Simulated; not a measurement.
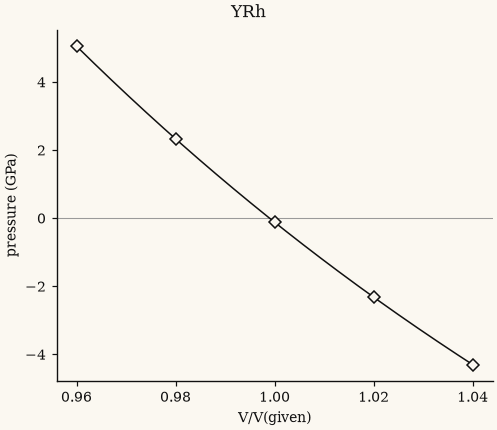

The figure shows the pressure against V/V(given) for YRh, space group Pm-3m (No. 221).

Cell as given: a = 3.418 Å, b = 3.418 Å, c = 3.418 Å, α = 90.00°, β = 90.00°, γ = 90.00°; 2 atoms.

Calculation: periodic Kohn-Sham DFT of a crystal at fixed atoms, scaled to the stated factor times the given cell; pressure positive in compression. Level: r2SCAN.

- method: frozen-core PAW
- relativity: scalar
- k mesh: 12×12×12
- occupations: Fermi–Dirac
- smearing width: 0.08 eV
- wave cutoff: 500 eV
- PAW set: soft_2

V(given) is 19.96 Å³/atom.

Q: Read off the course of the pressure.

A: It falls from 5.053 GPa at V/V(given) 0.96 to −4.301 GPa at 1.04, and changes sign near 1.00.

Q: What does the calculation give for the volume at zero pressure from a fit of the pressures?

A: 19.9 Å³/atom.

Limits of the calculation: PAW files made with PBE.

The computed values:

```tsv
V/V(given)	pressure (GPa)
0.96	5.053
0.98	2.331
1.00	-0.118
1.02	-2.319
1.04	-4.301
```

Run times: 5 timed runs behind this (inputs of 2 atoms) needed 10 to 20 s of wall time each (median 12 s), on one thread (processor not recorded). The program was a development build.
